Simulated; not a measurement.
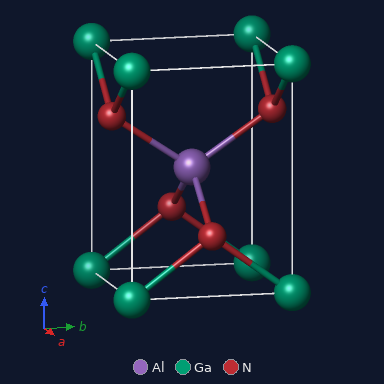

System: substitution (removed Al, added Fe) in AlGaN₂. The picture shows the cell.

Structure:
```
CELL_PARAMETERS angstrom
3.16830 0.00000 0.00000
0.00000 3.16830 0.00000
0.00000 0.00000 4.46310
ATOMIC_POSITIONS crystal
Al 0.50000 0.50000 0.50000
Ga 0.00000 0.00000 0.00000
N 0.50000 0.00000 0.73830
N 0.00000 0.50000 0.26170
```

How it was computed, with an electronic-structure code: charge states of a point defect in a periodic supercell, each relaxed, energies over the elements' standard states with the Fermi level at the host's valence band top, point-charge and potential alignment terms added, no band filling term, levels over that top; plane waves with PAW datasets; energies extrapolated to zero smearing. Level: PBE, allowed.

host atoms in supercell 32; wave cutoff 420 eV; k mesh 2×2×2; occupations Gaussian; smearing width 0.01 eV; k shift (0.5, 0.5, 0.5) (mesh steps); start displacement 0 Å; defect kind substitution; removed element Al; added element Fe; defect place (0.5, 0.5, 0.5) (fraction of the host cell vector); host gap 2.645 eV; static dielectric xx yy zz (9.62, 9.62, 9.67).

What does the calculation give for the formation energy of each charge state against the Fermi level?

The stable charge changes at 0.47 eV (+1/0) and 2.50 eV (0/−1) above the valence band top. Of the charges run, the lowest is +1 at the valence band top, 0 at mid-gap and −1 at the conduction band bottom, 2.65 eV higher. With the Fermi level at mid-gap the formation energy is 3.8 eV against the elements' standard states.

| charge | formation energy with the Fermi level at the valence band top (eV) |
| --- | --- |
| +1 | 3.32 |
| 0 | 3.79 |
| −1 | 6.29 |

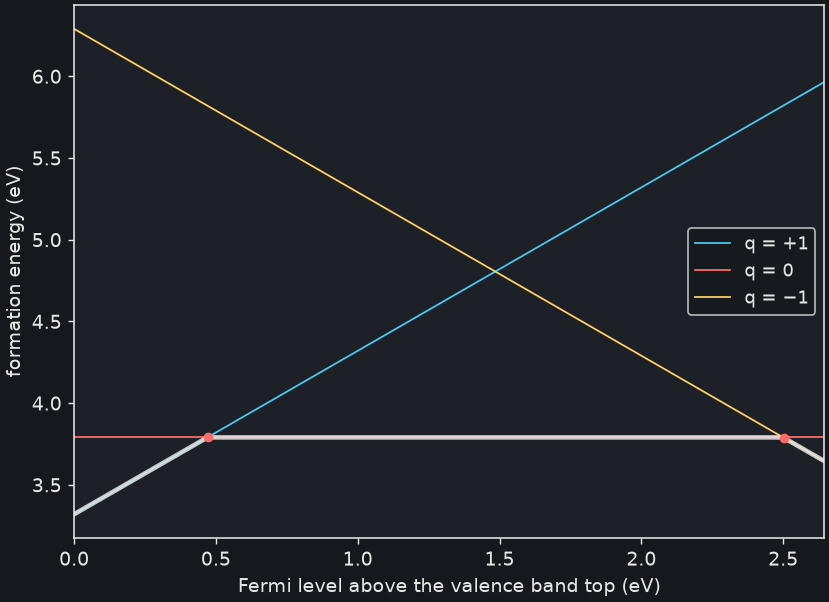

The thick line follows the lowest charge state; the axis spans the host's computed gap.

Note: a crossing between the sampled k points may be missed; another magnetic order may lie lower; charged cell in a neutralising background; coarse k mesh; potential alignment in doubt; small supercell; symmetry that the supercell leaves at the site kept.

Wall-clock times with 32 atoms in the input: PBE single point, 12 s on 4 threads of Arm Neoverse N1; PBE relaxation (3 runs), 33 to 40 s each on 4 threads of Intel Xeon 6975P-C (Granite Rapids). Launch command: `dft run input.yaml --threads 4 --pin off --max-ram 6144MiB --backend cpu --events-out ev --progress --plain --runs-dir out`. Each time covers all that its run computed. The machines were shared, so the times are rough. The program was a development build.
